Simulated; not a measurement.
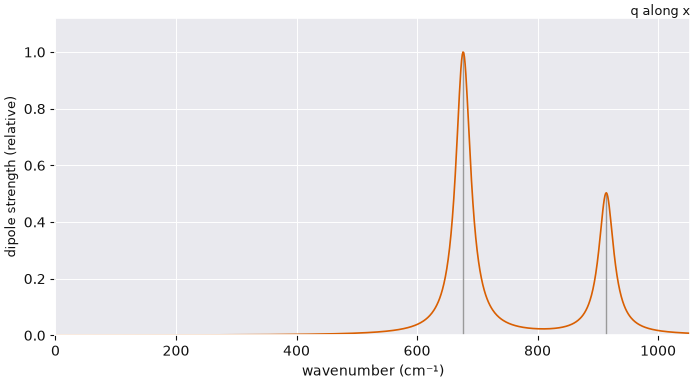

Caption: Polar optical modes, transverse and longitudinal, approaching the zone centre along x for CsH, space group Fm-3m (No. 225). Lines are broadened by Lorentzians of 30 cm⁻¹ full width; the spectrum is scaled to its strongest line.

The transverse (TO, twofold) lines lie at 676.6 and the longitudinal (LO) ones at 914.0 cm⁻¹, the same along x, y and z by the cubic symmetry.

Method: optical phonons of an insulator on the approach to the zone centre along x, y and z with the field of polar modes, imaginary frequencies are negative; plane waves with PAW datasets. Level: LDA, no spin polarisation.

- wave cutoff: 420 eV
- k mesh: 8×8×8
- occupations: fixed
- pressure: 6 GPa

Starting cell:
```
CELL_PARAMETERS angstrom
0.00000 2.76391 2.76391
2.76391 0.00000 2.76391
2.76391 2.76391 0.00000
ATOMIC_POSITIONS crystal
Cs 0.00000 0.00000 0.00000
H 0.50000 0.50000 0.50000
```

Time and hardware: the LDA phonon run behind this needed 22 s of wall time on one thread of Arm Neoverse V1, with a peak memory of 0.39 GiB. The host was shared, so the time is rough. The program was a development build.
